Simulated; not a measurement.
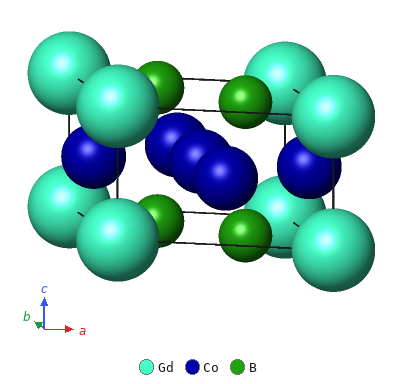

View slightly off an axis, drawn as a spheres-only model. Lines trace the edges of the conventional unit cell.

**What is the chemical formula?**

GdCo₃B₂. The cell holds 1 Gd, 3 Co, 2 B, counting shared atoms by their share.

**State the lattice type.**

Primitive hexagonal.

**Name the space group.**

P6/mmm (No. 191), with Gd on 1a, Co on 3g and B on 2c.

**Which textbook structure type do you recognise?**

CeCo₃B₂ type.

The initial geometry was a structure as deposited in the Crystallography Open Database. Earlier steps of the study, as a rule a relaxation of our own, may have changed the cell and positions, so they can lie some per cent off the listed ones. The program was used for an electronic-structure calculation on it.

At this level of theory the run's own cell isn't at rest (stretched, at -5 GPa), so its distances can differ from those at equilibrium, the more so the softer the solid.

The PBE single point behind this (6 atoms in its input) took 2 s on 8 threads of Intel Xeon Platinum 8559C (Emerald Rapids), with a peak memory of 0.68 GiB. The host was shared with other jobs. The program was a development build.
